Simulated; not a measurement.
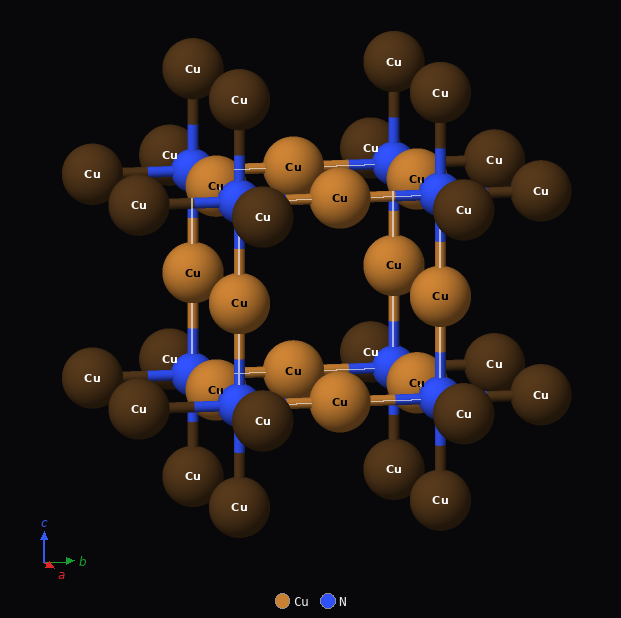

An orthographic ball-and-stick view of the structure, slightly off an axis. Atoms at the boundary of the conventional unit cell (the box) are drawn once for each face, edge or corner they touch. Bonded atoms from the next cells complete the picture, in fainter colours.

Cu$_{3}$N, ReO₃ type, space group Pm-3m (No. 221), a = 3.789 Å, b = 3.789 Å, c = 3.789 Å, α = 90.00°, β = 90.00°, γ = 90.00°. The initial geometry was a structure as deposited in the Crystallography Open Database. Earlier steps of the study may have refined or changed the cell and positions. It was run through an electronic-structure code as a DFT input.

This one geometry was computed with an electronic-structure code (DFT, plane waves, PAW) at five levels of theory: r2SCAN, LDA, PBE0, PBE and HSE06. It was relaxed beforehand with r2SCAN.

> Which level gives the highest pressure at this volume, and what does that say about its equilibrium volume?

Highest: PBE (3.9 GPa), which points to the largest equilibrium volume. Lowest, with the smallest volume: LDA (-7.0 GPa). Levels within 0.5 GPa of each other can't be told apart.

> How does the band gap change with the level of theory?

PBE: a gap of 0.12 eV, indirect; LDA: a gap of 0.14 eV, indirect; r2SCAN: a gap of 0.23 eV, indirect; HSE06: a gap of 0.88 eV, indirect; PBE0: a gap of 1.54 eV, indirect.

> Collect the results in a table.

| level | cutoff (eV) | k-mesh of the run's cell | gap (eV) | pressure (GPa) |
| --- | --- | --- | --- | --- |
| r2SCAN | 500 | 6×6×6 | 0.23 | 0.0 |
| LDA | 420 | 6×6×6 | 0.14 | -7.0 |
| PBE0 | 420 | 4×4×4 | 1.54 | 3.3 |
| PBE | 420 | 6×6×6 | 0.12 | 3.9 |
| HSE06 | 420 | 4×4×4 | 0.88 | 3.3 |

Gaps are taken on the k-mesh or band path of each run.

Wall times with 4 atoms in the input: LDA single point, 1.5 s; PBE band structure, 2 s; r2SCAN single point, 3.4 s; PBE0 single point, 37 s; HSE06 single point, 38 s. They ran on 4 threads of Intel Xeon Platinum 8259CL (Skylake/Cascade Lake). Launch command: `dft run input.yaml --threads 4 --pin off --max-ram 7372MiB --backend cpu --events-out ev --progress --plain --runs-dir out`. This isn't a like-for-like benchmark. The hosts were shared, so the times are rough. The program was a development build.
